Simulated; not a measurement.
System: substitution (removed Li, added Mn) in LiBr.

Starting cell:
```xyz
2
Lattice="0.0000 2.7544 2.7544 2.7544 0.0000 2.7544 2.7544 2.7544 0.0000" Properties=species:S:1:pos:R:3 pbc="T T T"
Li    0.0000    0.0000    0.0000
Br    2.7544    2.7544    2.7544
```

Computed with an electronic-structure code: charge states of a point defect in a periodic supercell, each relaxed, energies over the elements' standard states with the Fermi level at the host's valence band top, point-charge and potential alignment terms added, no band filling term, levels over that top; plane waves with PAW datasets; energies extrapolated to zero smearing. Level: PBE, allowed.

host atoms in supercell 32; wave cutoff 420 eV; k mesh 2×2×2; occupations Gaussian; smearing width 0.01 eV; k shift (0.5, 0.5, 0.5) (mesh steps); start displacement 0 Å; defect kind substitution; removed element Li; added element Mn; defect place (0, 0, 0) (fraction of the host cell vector); host gap 4.914 eV; static dielectric xx yy zz (17.55, 17.55, 17.55).

What does the calculation give for the formation energy of each charge state against the Fermi level?

The stable charge changes at 4.02 eV (+1/0) above the valence band top. Of the charges run, the lowest is +1 at the valence band top, +1 at mid-gap and 0 at the conduction band bottom, 4.91 eV higher. With the Fermi level at mid-gap the formation energy is 2.7 eV against the elements' standard states.

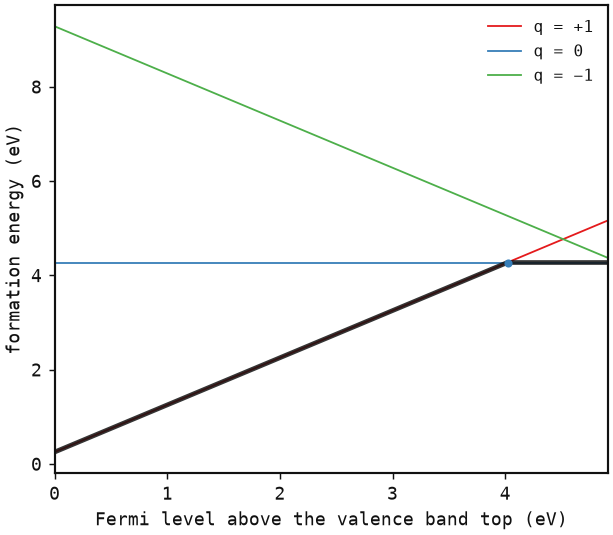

The thick line follows the lowest charge state; the axis spans the host's computed gap.

Limits of the calculation: another magnetic order may lie lower; charged cell in a neutralising background; coarse k mesh; narrow smearing for a metal; potential alignment in doubt; small supercell; symmetry that the supercell leaves at the site kept.

Wall times with 32 atoms in the input: PBE single point, 4.2 s on 4 threads of Arm Neoverse V2; PBE relaxation (3 runs), 31 to 64 s each on 4 threads of Arm Neoverse V1. Launch command: `dft run input.yaml --threads 4 --pin off --max-ram 6144MiB --backend cpu --events-out ev --progress --plain --runs-dir out`. This isn't a like-for-like benchmark. The machines were shared with other jobs. The program was a development build.
